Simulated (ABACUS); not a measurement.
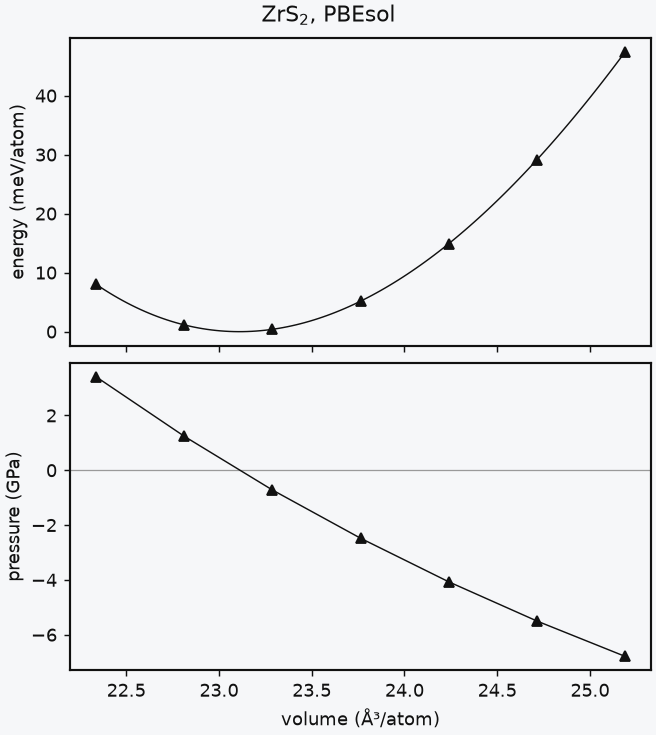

The picture above shows the energy and pressure against volume for ZrS₂, space group P-3m1 (No. 164).

Structure:
```
CELL_PARAMETERS angstrom
3.69138 0.00000 0.00000
-1.84569 3.19683 0.00000
0.00000 0.00000 6.04108
ATOMIC_POSITIONS crystal
Zr 0.00000 0.00000 0.00000
S 0.33333 0.66667 0.23791
S 0.66667 0.33333 0.76209
```

Method: DFT in plane waves or numerical atomic orbitals with pseudopotentials, no spin polarisation; energies at scaled volumes of the given cell, shape and fractions fixed, counted from the fit's minimum, third-order Birch-Murnaghan fit (ABACUS 3.10.1). Level: PBEsol.

```tsv
setting	value
k mesh	8×8×5
occupations	Fermi–Dirac
smearing width	0.05 eV
potentials	PseudoDojo NC SR 0.4.1 PBEsol standard
wave cutoff	898 eV
density cutoff	3592 eV
program settings	basis pw
```

**What equilibrium volume and bulk modulus follow from the curve?**

A third-order Birch–Murnaghan fit gives V0 = 23.11 Å³/atom, B0 = 94 GPa and B′ = 4.1.

**How does the pressure vary with volume?**

It falls from 3.41 GPa at volume 22.34 Å³/atom to −6.79 GPa at 25.19 Å³/atom, and changes sign near 23.11 Å³/atom.

Caveats: the atomic fractions, and in a volume scan the shape, are frozen while scaling, which makes layered, chain and framework solids too stiff.

Time and hardware: 8 timed runs behind this (PBEsol equation of state; inputs of 3 atoms) needed 11 to 89 s of wall time each (median 12 s), on 4 MPI ranks of Intel Xeon Platinum 8488C (Sapphire Rapids). Launch command: `OMP_NUM_THREADS=1 mpirun -np 4 abacus > log`. The hosts were shared with other jobs, which can slow a run.
